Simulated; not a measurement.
The calculation's input:

```
crystal:
  lattice:
    - [3.50568548, 0.0, 0.0]
    - [0.0, 3.50568548, 0.0]
    - [0.0, 0.0, 3.50568548]
  atoms:
    - { symbol: Ca, position: [0.0, 0.0, 0.0] }
    - { symbol: Pd, position: [0.5, 0.5, 0.5] }
basis:
  ecutwfc: 420
  fft_grid_basis: typed
kpoints:
  mp_grid: { grid: [10, 10, 10] }
hamiltonian:
  xc: pbe
  pseudopotentials: { kind: paw }
scf:
  occupations: { method: gaussian, width: 0.05 }
output:
  forces: true
  stress: true
  eigenvalues: true
  bader: true
  write_density: true
  volumetric_format: npy
  elf: true
```

Run with:

```sh
dft run input.yaml --threads 1 --pin off --max-ram 2560MiB --backend cpu --events-out ev --progress --plain --runs-dir out
```

The picture shows the conventional cell (a = 3.51 Å, b = 3.51 Å, c = 3.51 Å, α = 90.00°, β = 90.00°, γ = 90.00°).

Space group Pm-3m. The cell comes from a database of computed structures, not from a measurement.

Theory: DFT PBE, scalar-relativistic, plane waves, PAW.

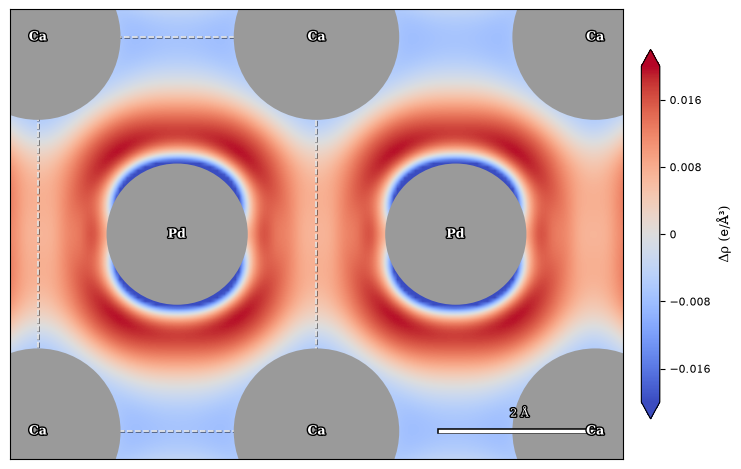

CaPd. Density of the crystal less the densities of its Ca sublattice and of the rest (Pd), each computed alone with the atoms in place (the rest without spin, the Ca sublattice without): a map on the (11̄0) plane of the conventional cell, with grey discs over the atomic cores. Cores are masked to 1.0 Å (Ca) and 0.9 Å (Pd).

The plotted fields are those of the smooth pseudo-waves, so they aren't physical inside the PAW spheres.

**Which way does charge flow, and where does it go?**

Over the whole cell, outside the masked cores, the largest gain, 0.019 e/Å³, lies 1.3 Å from a palladium nucleus and 1.7 Å from a calcium one, and the largest loss lies at the edge of the masked core of Pd. About 0.3 e is rearranged for each Ca atom. By Bader's partition Ca carries +1.27 e, so it gives electrons to the rest. Among metals such charges hang on how the charge between the atoms is shared out.

**How much energy binds the Ca sublattice to the rest, with both frozen?**

E(crystal) − E(Ca sublattice) − E(rest) is −4.1 eV for each Ca atom (negative: bound). The references are the frozen sublattices, not the elements, so this isn't a formation energy. A moment in a sublattice run without spin would make it less negative.

Run times: 13 s (whole crystal), 4.8 s (the rest) and 4.4 s (sublattice Ca), on 1 thread of Arm Neoverse N1 (shared host).
